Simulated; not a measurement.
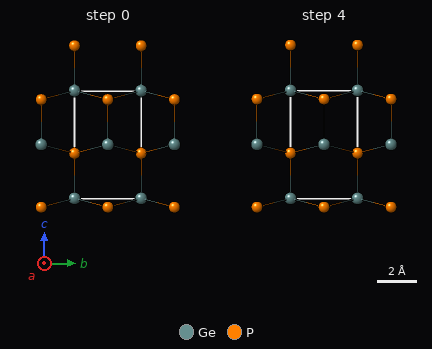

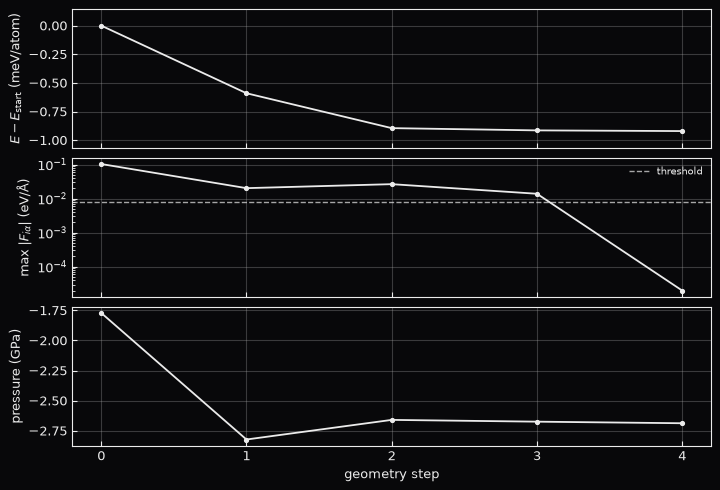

First and last geometry of a relaxation of crystalline GeP (set up in Imm2), with the history of the run. The picture is a ball-and-stick view of the cell of the calculation, seen along the a axis.

Case: uniaxial strain along a of +4.0 %; b, c and atoms relaxed.

All numbers below come from an electronic-structure code, DFT r2SCAN, scalar-relativistic, plane waves, PAW. (plane-wave cutoff 500 eV; k-point mesh 12 × 12 × 8; occupations gaussian; smearing width 0.1 eV; no spin polarisation; cell relaxed at fixed a, angles; force threshold 0.008 eV/Å; at most 40 steps)

**What do the curves and the structures tell?**

The run was cut off at its time limit before it had confirmed the relaxation, so the last structure need not be the relaxed one. The atoms keep their places relative to the cell (all moves are under 0.005 Å). Cell: a unchanged at 3.678 Å, b 3.501 → 3.523 Å (+0.6 %), c 5.658 → 5.677 Å (+0.3 %). Volume +1.0 %. Some distances before and after: Ge–P 2.368 → 2.384 Å, Ge–P 2.580 → 2.587 Å. The space group stays Imm2 (No. 44). The energy falls by 0.9 meV per atom in 4 geometry steps. Largest force component: 0.1 eV/Å at the start, under 0.0001 eV/Å at the end. The pressure goes from −1.77 to −2.69 GPa. The run took roughly 2.1 core-minutes on a shared host.
